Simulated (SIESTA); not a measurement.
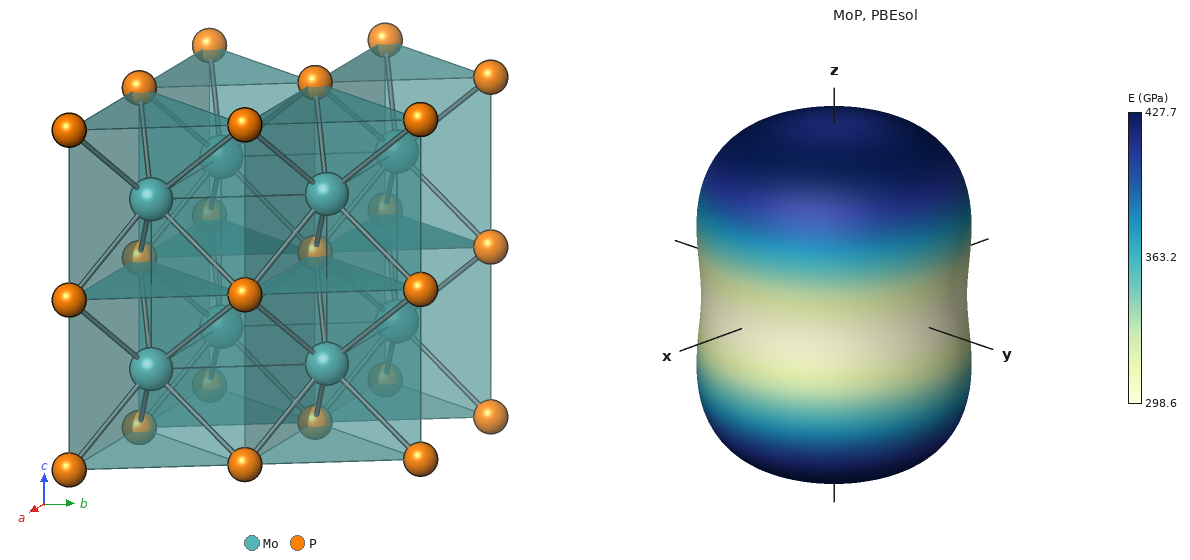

Plotted: Young's modulus as a surface whose radius and colour give its value in each direction for MoP, space group P-6m2 (No. 187). The cell is drawn beside the plot.

Structure:
```xyz
2
Lattice="3.2135 0.0000 0.0000 -1.6068 2.7830 0.0000 0.0000 0.0000 3.1963" Properties=species:S:1:pos:R:3 pbc="T T T"
Mo    0.0000    0.0000    0.0000
P     0.0000    1.8553    1.5981
```

How it was computed, with SIESTA 5.4.2: DFT in numerical atomic orbitals with pseudopotentials, no spin polarisation; elastic constants in Voigt order on the axes of the given cell. Level: PBEsol.

k mesh 8×8×6; occupations Fermi–Dirac; smearing width 0.05 eV; potentials PseudoDojo 0.4 standard, converted to PSML, two zetas on semicore shells; program settings basis DZP, mesh cutoff 800 Ry.

### How anisotropic is Young's modulus?

Over all directions E runs from 299 to 428 GPa, a ratio of 1.43.

### What is E along the Cartesian axes and along their diagonal?

E is 299 GPa along x, 299 GPa along y and 413 GPa along z, and 376 GPa along the body diagonal x + y + z.

Limits of the calculation: mulliken charges of long orbitals.

Timing: the PBEsol elastic-constant run behind this (2 atoms in its input) took 14 min on one thread of AMD EPYC 9R45 (Zen 5). The host was shared, so the time is rough.
